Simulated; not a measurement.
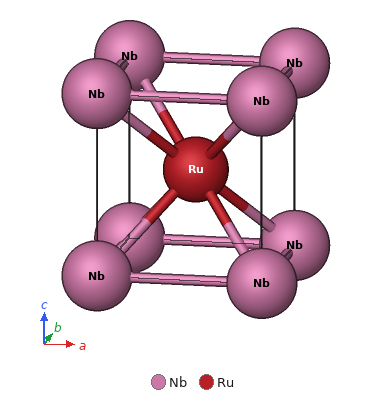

Shown here is a ball-and-stick view of the crystal, taken slightly off an axis. The wireframe shows the conventional unit cell. Cell: a = 3.05 Å, b = 3.05 Å, c = 3.40 Å, α = 90.00°, β = 90.00°, γ = 90.00°.

Its origin is a structure as deposited in the Crystallography Open Database. Earlier steps of the study may have refined or changed the cell and positions. The program was used for an electronic-structure calculation on it.

**Describe the crystal.**

The formula is NbRu. Space group: P4/mmm (No. 123). Lattice: primitive tetragonal. It has 2 atoms to the cell (1 Nb, 1 Ru). Each Nb atom is coordinated by eight Ru and four Nb (about 2.7 Å to Ru, 3.0 Å to Nb). Ru is coordinated by eight Nb and four Ru (about 2.7 Å to Nb, 3.0 Å to Ru). Not all metal-metal contacts are counted. The bonds build a three-dimensional framework.

The calculation used DFT r2SCAN, scalar-relativistic, plane waves, PAW, with wavefunction cutoff 500 eV, 14×14×12 k-mesh, Gaussian smearing of 0.1 eV, no spin polarisation.

**What does the calculation say: metal or gapped?**

A metal: bands cross the Fermi level.

**What does a Bader analysis give?**

Nb +1.14 e; Ru -1.14 e.

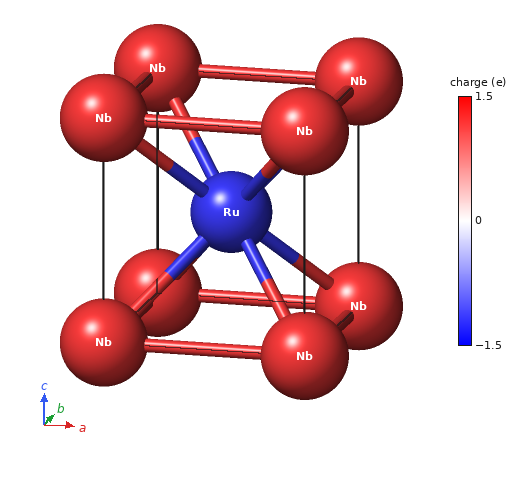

The atoms coloured by those charges. The run's cell of 2 atoms is drawn.

**Is the structure in equilibrium?**

Yes. All forces vanish to within 0.01 eV/Å. The pressure is 0.0 GPa, close to zero.

Timing: a run of the r2SCAN single point behind this (2 atoms in its input) needed 54 s (wall time) on one thread of Arm Neoverse V2, with a peak memory of 0.61 GiB. Launch command: `dft run input.yaml --threads 1 --pin off --max-ram 2560MiB --backend cpu --events-out ev --progress --plain --runs-dir out`. The host was shared, so the time is rough. The program was a development build.
